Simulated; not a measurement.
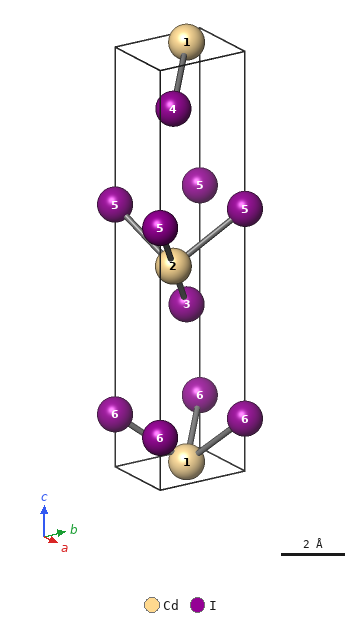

Figure 1. The structure (ball-and-stick view of the cell of the calculation, seen slightly off an axis; atoms are numbered from 1 in the order of the input).

**Single-point calculation, with input and output: CdI$_{2}$**

CdI$_{2}$ (6 atoms in the cell), computed with DFT, HSE06, plane waves, PAW, no spin polarisation (unnamed code).

The structure derives from an entry of the Crystallography Open Database. The geometry comes from this level: r2scan-rvv10. Figures and captions count atoms from 1; the log counts them from 0 in places.

### Input
```yaml
crystal:
  lattice:
    - [4.2484862164, 0.0, 0.0]
    - [-2.1242431082, 3.679296991, 0.0]
    - [0.0, 0.0, 13.766994949]
  atoms:
    - { symbol: Cd, position: [0.3333333333, 0.6666666667, -1.78307e-05] }
    - { symbol: Cd, position: [0.6666666667, 0.3333333333, 0.4999821693] }
    - { symbol: I, position: [0.3333333333, 0.6666666667, 0.3752130117] }
    - { symbol: I, position: [0.6666666667, 0.3333333333, 0.8752130117] }
    - { symbol: I, position: [0.0, 0.0, 0.624804819] }
    - { symbol: I, position: [0.0, 0.0, 0.124804819] }
kpoints:
  mp_grid: { grid: [6, 6, 2] }
  band_path:
    path:
      - [0.0, 0.0, 0.0]
      - [0.5, 0.0, 0.0]
      - [0.3333333333, 0.3333333333, 0.0]
      - [0.0, 0.0, 0.5]
      - [0.5, 0.0, 0.5]
      - [0.3333333333, 0.3333333333, 0.5]
      - [0.0, 0.125, 0.0]
      - [0.0, 0.5, 0.0]
    npoints: 1
hamiltonian:
  xc: hse06
scf:
  occupations: { method: fixed }
  n_extra_bands: 5
output:
  forces: true
  stress: true
  eigenvalues: true
```

Run on 4 threads of Arm Neoverse V2, 24 GiB of memory available, shared host.

Launched with:
```bash
dft run input.yaml --threads 4 --pin off --max-ram 5529MiB --backend cpu --events-out ev --progress --plain --runs-dir out
```

### What the program printed
```
Warning: output.stress: scf.convergence.dr2_threshold = 1e-7 eV (the SCF's general default) is looser than the 6e-10 eV advised for a printed stress (1e-10 eV for each atom of the cell: 6). What an SCF threshold leaves in a stress goes as its square root, and in the free energy as the threshold itself, and one threshold admits the most on a small cell: of the crystals measured, under no hybrid functional and no lock of the moments, on runs that ended without the residual-converged pass, on stresses that held no estimate of that error, the worst erred by over 100 MPa in a component at 1e-7 eV an atom and by under 5 at 1e-10. Set scf.convergence.dr2_threshold to 6e-10 eV or tighter. The threshold is an SCF's pass mark: one that does not reach it within its budget of iterations ends unconverged, or closes short of it on a stop that the run arms, and scf.convergence.dr2_threshold's page says what that costs each kind of run
Warning: output.stress: scf.exx.energy_threshold = 1e-6 eV is looser than the 6e-8 eV advised for a stress under a hybrid functional (1e-8 eV for each atom of the cell: 6). Every SCF of the exchange loop can meet its threshold on dr2 while the loop round them stops early: no threshold on dr2 bounds what that leaves in the stress. Set scf.exx.energy_threshold to 6e-8 eV or tighter. The threshold is the loop's pass mark: a loop that does not reach it within its budget of cycles ends unconverged, and scf.exx.energy_threshold's page has the law
scf.n_extra_bands = 5 over 54 filled bands (N_el = 108.0): the run solves 59 bands
Engine: dft, aarch64-unknown-linux-gnu
Pseudopotentials: kind: paw
Pseudopotential: Cd, paw, valence charge 20, recommended cutoff 420 eV (normal), Cd.paw
Pseudopotential: I, paw, valence charge 17, recommended cutoff 420 eV (normal), I.paw
Functional definition: HSE06
  parameter a = 0.25
  parameter omega = 0.11/bohr
  exchange = pbe_x - a*pbe_x_sr(omega) + a*exact_x_sr(omega)
  correlation = pbe_c
davidson cushion auto → on  (no smearing: the cushion is to keep the highest requested band from converging to the state above it; pin scf.eigensolver.cushion to override)
Crystal: 6 atoms, lattice volume = 215.198 Å³
Basis set: ecut = 420 eV, 4205 PW (Γ), exchange–correlation on 60×60×192 points (8 copies of the dense FFT grid, shifted against one another)
Bands: 59, of which v1, the nominal top of the filled ones, is band 54 counted from 1 (53 counted from 0)
Symmetry: 12 space group operations
Space group: P63mc (ITA 186), of the structure as read, at distance tolerance 6.0e-5 Å
k-points: 14 of 72
Non-local potential: Cd, projectors of the file, l = 0: 3, l = 1: 2, l = 2: 2, l = 3: 1
Non-local potential: I, projectors of the file, l = 0: 2, l = 1: 2, l = 2: 2, l = 3: 2
PAW form: soft (Blöchl's): semilocal exchange-correlation on the pseudo side does not see the compensation charge
PAW frozen core: Cd, regenerated for the run's functional, and the local potential with it (the file was generated under x = pbe(κ = 0.804, μ = 0.2195149727645171), c = pbe(β = 0.06672455060314922))
PAW frozen core: I, regenerated for the run's functional, and the local potential with it (the file was generated under x = pbe(κ = 0.804, μ = 0.2195149727645171), c = pbe(β = 0.06672455060314922))
PAW one-centre angular grid: Cd, 590 points (default); XC on 64 Gauss nodes
PAW one-centre angular grid: I, 590 points (default); XC on 96 Gauss nodes
Initial density: superposition of atomic densities (neutral atoms: chi_scale 0, normalization atom), corrected by the library's trained network
Initial wavefunctions: pseudopotential atomic-orbital guess
Functional: x = pbe(κ = 0.804, μ = 0.2195149727645171), c = pbe(β = 0.06672455060314922), warm-up for x = pbe(κ = 0.804, μ = 0.2195149727645171) + 0.25 (exact − pbe) at short range (hse, ω = 0.20786987370883472 Å⁻¹), c = pbe(β = 0.06672455060314922); HSE06 as pw.x's `hse` composes it (authors' and Libxc's form: `xc: wpbeh`)
SCF iter   1: F=—  HF=-46563.986385 eV  |F-HF|=—  |Δ(HF+E_count)|=         —  Δρ=9.56e-4  dr2=2.83e-3  ethr=1.77e-3  ⟨swp⟩=8.6  Hψ=3404  notcnv=0
preconditioner: auto → none  [insulator: Δε(μ)=2.222 eV  Ē_g=9.990 eV  n_scr=52 (ndim 8)  ℏωp=18.3 eV  f_vac=0.134]
SCF iter   2: F=—  HF=-46563.987858 eV  |F-HF|=—  |Δ(HF+E_count)|=   1.47e-3  Δρ=4.19e-4  dr2=9.41e-4  ethr=2.62e-6  ⟨swp⟩=5.6  Hψ=2944  notcnv=0
iter 3 solved again at ethr=7.28e-8 eV; its pass at ethr=8.71e-7 eV (dr2=7.86e-5 eV) is discarded
SCF iter   3: F=-46563.987866 eV  HF=-46563.987767 eV  |F-HF|=9.88e-5  |Δ(HF+E_count)|=   9.04e-5  Δρ=2.22e-4  dr2=7.94e-5  ethr=7.28e-8  ⟨swp⟩=2.9  Hψ=3976  notcnv=0
SCF 1 stopped early in 3 iterations: F = -46563.987866 eV  dr2 = 7.94e-5
  greatest PAW one-centre occupation: 1.000 electrons in one spin orbital (limit 2), on the Cd atom at site 1 (counted from 0), in its partial waves of l = 0
Initial density: handed on by an earlier stage of this run
Initial wavefunctions: those handed on with the density
Functional: x = pbe(κ = 0.804, μ = 0.2195149727645171) + 0.25 (exact − pbe) at short range (hse, ω = 0.20786987370883472 Å⁻¹), c = pbe(β = 0.06672455060314922); HSE06 as pw.x's `hse` composes it (authors' and Libxc's form: `xc: wpbeh`)
Exchange kernel: α = 0.2500, screened, ω = 0.2079 Å⁻¹, Wigner–Seitz truncation, v(0) = 1046.8672 eV·Å³, q-mesh 6×6×2, nearest image of the exchange supercell L = 25.49 Å, pair-density grid 18×18×60, without the augmentation charges, whose exchange is taken in its separable form by FFT convolution over the k-point mesh (sized by the pseudopotential files, 25×25×96 at the most), smooth part of the exact exchange by density-matrix convolution
Frozen-core exchange: fock
SCF iter   1: F=—  HF=-46590.509672 eV  |F-HF|=—  |Δ(HF+E_count)|=         —  Δρ=4.55e-3  dr2=4.15e-2  ethr=7.35e-7  ⟨swp⟩=7.7  Hψ=3953  notcnv=0
preconditioner: auto → none  [insulator: Δε(μ)=3.143 eV  Ē_g=11.690 eV  n_scr=52 (ndim 8)  ℏωp=18.3 eV  f_vac=0.134]
SCF iter   2: F=—  HF=-46590.500650 eV  |F-HF|=—  |Δ(HF+E_count)|=   9.02e-3  Δρ=1.70e-3  dr2=7.52e-3  ethr=7.35e-7  ⟨swp⟩=5.0  Hψ=3197  notcnv=0
SCF iter   3: F=—  HF=-46590.523953 eV  |F-HF|=—  |Δ(HF+E_count)|=   2.33e-2  Δρ=1.28e-3  dr2=3.47e-3  ethr=7.35e-7  ⟨swp⟩=4.6  Hψ=3329  notcnv=0
SCF iter   4: F=—  HF=-46590.523357 eV  |F-HF|=—  |Δ(HF+E_count)|=   5.97e-4  Δρ=3.48e-4  dr2=2.09e-4  ethr=7.35e-7  ⟨swp⟩=4.0  Hψ=2329  notcnv=0
SCF iter   5: F=—  HF=-46590.523929 eV  |F-HF|=—  |Δ(HF+E_count)|=   5.73e-4  Δρ=1.62e-4  dr2=1.76e-4  ethr=1.23e-7  ⟨swp⟩=4.1  Hψ=2273  notcnv=0
SCF iter   6: F=—  HF=-46590.523891 eV  |F-HF|=—  |Δ(HF+E_count)|=   3.78e-5  Δρ=6.72e-5  dr2=3.02e-5  ethr=1.23e-7  ⟨swp⟩=4.0  Hψ=2193  notcnv=0
SCF iter   7: F=-46590.523884 eV  HF=-46590.523885 eV  |F-HF|=5.07e-7  |Δ(HF+E_count)|=   6.69e-6  Δρ=1.85e-5  dr2=1.92e-6  ethr=2.22e-8  ⟨swp⟩=3.4  Hψ=2047  notcnv=0
SCF 2 stopped early in 7 iterations: F = -46590.523884 eV  dr2 = 1.92e-6
  Residual-converged pass: ⟨swp⟩=4.0  Hψ=2800  notcnv=0  max |occ|·‖R‖ = 6.4e-6 eV (tolerance 6.7e-6 eV)  dr2=1.93e-6  dr2_onsite=1.81e-7  max |Δocc| = 0.0e0
  greatest PAW one-centre occupation: 1.001 electrons in one spin orbital (limit 2), on the Cd atom at site 1 (counted from 0), in its partial waves of l = 1
hybrid outer 1: dexx = +2.701e-2 eV, tail = 9.93e-5 eV
Exchange kernel: α = 0.2500, screened, ω = 0.2079 Å⁻¹, Wigner–Seitz truncation, v(0) = 1046.8672 eV·Å³, q-mesh 6×6×2, nearest image of the exchange supercell L = 25.49 Å, pair-density grid 18×18×60, without the augmentation charges, whose exchange is taken in its separable form by FFT convolution over the k-point mesh (sized by the pseudopotential files, 25×25×96 at the most), smooth part of the exact exchange by density-matrix convolution
Frozen-core exchange: fock
SCF iter   1: F=—  HF=-46590.523667 eV  |F-HF|=—  |Δ(HF+E_count)|=         —  Δρ=4.52e-5  dr2=3.75e-6  ethr=4.60e-7  ⟨swp⟩=3.3  Hψ=1956  notcnv=0
preconditioner: auto → none  [insulator: Δε(μ)=3.171 eV  Ē_g=11.690 eV  n_scr=52 (ndim 8)  ℏωp=18.3 eV  f_vac=0.136]
SCF iter   2: F=—  HF=-46590.523667 eV  |F-HF|=—  |Δ(HF+E_count)|=   2.55e-8  Δρ=1.97e-5  dr2=5.76e-7  ethr=2.45e-9  ⟨swp⟩=4.0  Hψ=2913  notcnv=0
SCF iter   3: F=—  HF=-46590.523668 eV  |F-HF|=—  |Δ(HF+E_count)|=   6.49e-7  Δρ=6.59e-6  dr2=7.58e-8  ethr=4.31e-10  ⟨swp⟩=4.7  Hψ=2300  notcnv=0  defer=5
SCF iter   4: F=—  HF=-46590.523668 eV  |F-HF|=—  |Δ(HF+E_count)|=   1.98e-8  Δρ=2.19e-6  dr2=5.88e-9  ethr=5.74e-11  ⟨swp⟩=3.3  Hψ=2016  notcnv=0
SCF iter   5: F=-46590.523668 eV  HF=-46590.523668 eV  |F-HF|=2.05e-9  |Δ(HF+E_count)|=   8.63e-9  Δρ=1.03e-6  dr2=2.19e-9  ethr=4.55e-12  ⟨swp⟩=5.0  Hψ=2361  notcnv=0  defer=20
SCF 3 converged in 5 iterations: F = -46590.523668 eV  dr2 = 2.19e-9
  Residual-converged pass: ⟨swp⟩=3.0  Hψ=2233  notcnv=0  max |occ|·‖R‖ = 7.4e-7 eV (tolerance 7.7e-7 eV)  dr2=2.18e-9  dr2_onsite=2.56e-10  max |Δocc| = 0.0e0
  greatest PAW one-centre occupation: 1.001 electrons in one spin orbital (limit 2), on the Cd atom at site 0 (counted from 0), in its partial waves of l = 1
hybrid outer 2: dexx = +1.094e-6 eV, tail = 7.16e-8 eV, Δε = 3.51e-3 eV (about 1.21e-4 eV left of the loop's levels), ΔF = 9.19e-3 eV/Å (tail 1.48e-3)
Exchange kernel: α = 0.2500, screened, ω = 0.2079 Å⁻¹, Wigner–Seitz truncation, v(0) = 1046.8672 eV·Å³, q-mesh 6×6×2, nearest image of the exchange supercell L = 25.49 Å, pair-density grid 18×18×60, without the augmentation charges, whose exchange is taken in its separable form by FFT convolution over the k-point mesh (sized by the pseudopotential files, 25×25×96 at the most), smooth part of the exact exchange by density-matrix convolution
Frozen-core exchange: fock
SCF iter   1: F=—  HF=-46590.523668 eV  |F-HF|=—  |Δ(HF+E_count)|=         —  Δρ=1.39e-6  dr2=2.88e-9  ethr=3.31e-10  ⟨swp⟩=4.6  Hψ=1936  notcnv=0
preconditioner: auto → none  [insulator: Δε(μ)=3.170 eV  Ē_g=11.690 eV  n_scr=52 (ndim 8)  ℏωp=18.3 eV  f_vac=0.136]
SCF iter   2: F=-46590.523668 eV  HF=-46590.523668 eV  |F-HF|=2.18e-11  |Δ(HF+E_count)|=  2.69e-10  Δρ=3.06e-7  dr2=1.47e-10  ethr=4.45e-12 (applied; sched 2.60e-12)  ⟨swp⟩=4.1  Hψ=2614  notcnv=0
SCF 4 converged in 2 iterations: F = -46590.523668 eV  dr2 = 1.47e-10
  Residual-converged pass: ⟨swp⟩=2.4  Hψ=1673  notcnv=0  max |occ|·‖R‖ = 1.3e-6 eV (tolerance 1.3e-6 eV)  dr2=1.47e-10  dr2_onsite=1.74e-11  max |Δocc| = 0.0e0
```

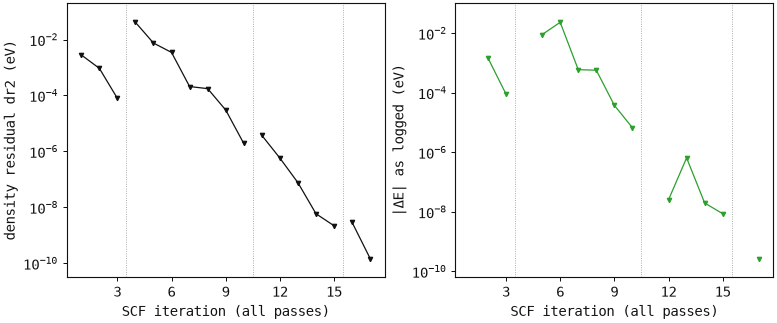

Figure 2. Convergence of the self-consistent field: density residual dr2 and size of the energy change against the SCF iteration. The run starts with a semilocal functional; after that each stretch between dotted lines is one SCF of the hybrid functional between two exact rebuilds of the exchange operator by the outer loop. Early passes are stopped at a loose threshold. The passes take 3, 7, 5 and 2 iterations.

```
hybrid outer 3: dexx = +1.143e-9 eV, tail = 3.55e-10 eV, Δε = 1.19e-4 eV (about 1.37e-5 eV left of the loop's levels), ΔF = 3.09e-4 eV/Å (tail 1.65e-4)
NSCF: frozen V_eff on 8 k-points
hybrid SCF converged: 3 outer / 14 inner (+3 warm-up), last move |dexx| = 1.14e-9 eV, tail = 3.55e-10 eV
Stability not checked: this state was not tested for a lower state beside it, because the functional holds exact exchange (a hybrid, or Hartree-Fock), whose exchange loop this test does not read (fock_operator; see scf.lower_state_search)
Free energy (F): -46590.523668 eV
Frozen-core exchange: fock
Harris-Foulkes:  -46590.523668 eV  (|F-HF|=2.18e-11)
Internal energy: -46590.523668 eV  (E = F + TS)
E sigma→0 (E₀):  -46590.523668 eV
Fermi energy:    5.527711 eV
--- Per-component energies (eV) ---
  E_band       = -2788.261148
  E_kinetic    = 1764.977588
  E_local      = -16787.234023  (includes V_loc(G=0)·N_el)
  E_nonlocal   = -294.087228
  E_hartree    = 8253.511627
  E_xc         = -693.919667
  E_vxc        = -761.525247  (∫ρ·V_xc dr)
  E_exx        = -377.352146  (= α·E_x^exact, valence–valence)
  E_paw        = -27254.245555  (= ΣΔE_a)
  E_vpaw       = -2462.711099  (= ΣTr[D̂ρ^β])
  E_aug_tail   = 0.000087  (compensation charges beyond the density's cutoff)
  E_ewald      = -11199.540255
  E_core_change = -2.634095  (= ΣΔE_core)
  E_smearing   = -0.000000  (= −TS)
  E_closure    = 0.000000  (closes the sum)
  Σ components = -46590.523668   (vs F -46590.523668, Δ=0.00e0)
--- Forces (eV/Å), atoms counted from 1 ---
  atom   1  Cd     0.00000000     0.00000000    -0.00003420
  atom   2  Cd     0.00000000    -0.00000000    -0.00003420
  atom   3  I      0.00000000    -0.00000000     0.07736276
  atom   4  I     -0.00000000     0.00000000     0.07736276
  atom   5  I     -0.00000000     0.00000000    -0.07732882
  atom   6  I     -0.00000000    -0.00000000    -0.07732882
  max |Σ_I F_I| component: 5.35e-7 eV/Å
--- Stress (GPa, compression-positive) ---
        0.828238       0.000000      -0.000000
        0.000000       0.828238       0.000000
        0.000000       0.000000       0.759850
  P = ⅓ Tr σ = 0.8054 GPa (8.054 kbar)
--- Band table (eV; the first three rows and the last of 14) ---
  k-point 0: bands = ["-101.1188", "-101.1188", "-60.8576", "-60.8576", "-60.8576", "-60.8576", "-60.8528", "-60.8528", "-40.6365", "-40.6365", "-40.6365", "-40.6365", "-40.6348", "-40.6348", "-40.6348", "-40.6348", "-40.6235", "-40.6235", "-40.6234", "-40.6234", "-40.6221", "-40.6221", "-40.6221", "-40.6221", "-40.6170", "-40.6170", "-40.6158", "-40.6158", "-7.6089", "-7.4164", "-7.0686", "-6.8194", "-3.3856", "-3.3856", "-3.3851", "-3.3851", "-3.2407", "-3.2318", "-3.1699", "-3.1699", "-3.1699", "-3.1699", "1.5404", "2.4103", "3.8289", "5.0716", "5.0716", "5.2153", "5.2153", "5.3524", "5.3524", "5.3621", "5.5047", "5.5047", "9.0037", "10.1791", "10.8989", "11.0125", "12.7708"]
  k-point 1: bands = ["-101.1188", "-101.1188", "-60.8576", "-60.8576", "-60.8576", "-60.8576", "-60.8528", "-60.8528", "-40.6365", "-40.6365", "-40.6365", "-40.6365", "-40.6348", "-40.6348", "-40.6348", "-40.6348", "-40.6234", "-40.6234", "-40.6234", "-40.6234", "-40.6221", "-40.6221", "-40.6221", "-40.6221", "-40.6170", "-40.6170", "-40.6158", "-40.6158", "-7.5324", "-7.5324", "-6.9246", "-6.9246", "-3.3853", "-3.3853", "-3.3853", "-3.3853", "-3.2361", "-3.2361", "-3.1699", "-3.1699", "-3.1699", "-3.1699", "1.8771", "1.8771", "4.6473", "4.6473", "5.1255", "5.1255", "5.1255", "5.1255", "5.4465", "5.4465", "5.4465", "5.4465", "9.6164", "9.6164", "10.9598", "10.9598", "12.8311"]
  k-point 2: bands = ["-101.1188", "-101.1188", "-60.8576", "-60.8576", "-60.8576", "-60.8576", "-60.8527", "-60.8527", "-40.6365", "-40.6365", "-40.6364", "-40.6364", "-40.6348", "-40.6348", "-40.6347", "-40.6347", "-40.6235", "-40.6235", "-40.6234", "-40.6234", "-40.6221", "-40.6221", "-40.6221", "-40.6221", "-40.6169", "-40.6169", "-40.6157", "-40.6157", "-7.4602", "-7.2815", "-7.0226", "-6.8071", "-3.3697", "-3.3690", "-3.3222", "-3.3048", "-3.2163", "-3.2099", "-3.1755", "-3.1738", "-3.1636", "-3.1634", "1.6975", "2.2510", "3.8078", "4.1834", "4.2702", "4.6820", "4.6892", "4.7926", "4.8704", "5.3071", "5.4114", "5.5277", "9.7886", "10.0828", "11.6028", "11.7914", "12.4986"]
  k-point 13: bands = ["-101.1188", "-101.1188", "-60.8576", "-60.8576", "-60.8576", "-60.8576", "-60.8527", "-60.8527", "-40.6362", "-40.6362", "-40.6362", "-40.6362", "-40.6345", "-40.6345", "-40.6345", "-40.6345", "-40.6235", "-40.6235", "-40.6235", "-40.6235", "-40.6221", "-40.6221", "-40.6221", "-40.6221", "-40.6168", "-40.6168", "-40.6156", "-40.6156", "-6.8068", "-6.8068", "-6.8067", "-6.8067", "-3.1964", "-3.1964", "-3.1963", "-3.1963", "-3.1412", "-3.1412", "-3.1158", "-3.1158", "-3.1153", "-3.1153", "1.5882", "1.5882", "2.8776", "2.8776", "2.9409", "2.9409", "3.2204", "3.2204", "4.8246", "4.8246", "4.8271", "4.8271", "9.5549", "9.5549", "12.6126", "12.6126", "12.6835"]
```

### Summary

```csv
quantity,value
outcome,converged
space group (tolerance 0.01 Å),P6₃mc (186)
electrons treated,108
free energy,−46590.5237 eV
Fermi energy,5.528 eV
gap on the k-point mesh,3.17 eV
pressure,0.81 GPa
largest force (length of the vector),0.077 eV/Å
wall time,3.3 min (CPU time 12 min)
peak memory,4.5 GiB
```

### Remarks

The program warns: the exchange loop's threshold is looser than advised for the stress; the SCF threshold is looser than advised for the printed stress.
